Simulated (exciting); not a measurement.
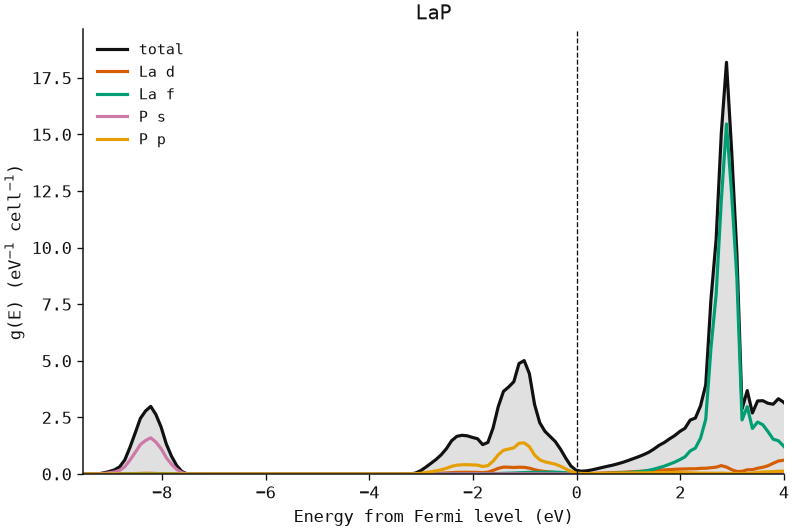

Density of states of rocksalt LaP, space group Fm-3m, 2 atoms in the primitive cell (cubic a = 6.025 Å). exciting; LDA, all-electron LAPW+lo, shipped species files, valence relativity iora*, no spin polarisation, no spin-orbit coupling, 8×8×8 k mesh, Fermi-Dirac smearing of 0.05 eV. Energies are counted from the Fermi level. The partial curves are projected inside the muffin-tin spheres; the rest of the total lies in parts that aren't drawn and between the spheres.

It is a metal. The density of states is about 0.2 per eV and cell at the Fermi level (mean within 0.1 eV) and changes fast nearby: within 0.3 eV it runs from 0.12 to 1.1 per eV and cell. The tallest peak in the window is at 2.9 eV; by projected weight it is La f almost alone (inside the spheres).

Spin-orbit coupling is left out, which matters for La. The bands overlap only a little at an even electron count, and semilocal functionals can close small gaps, so the real material need not be a metal.

The LDA band structure behind this (2 atoms in its input) took 2.1 min on one thread of Arm Neoverse V2. Launch command: `OMP_NUM_THREADS=1 exciting_smp`. The host was shared with other jobs.
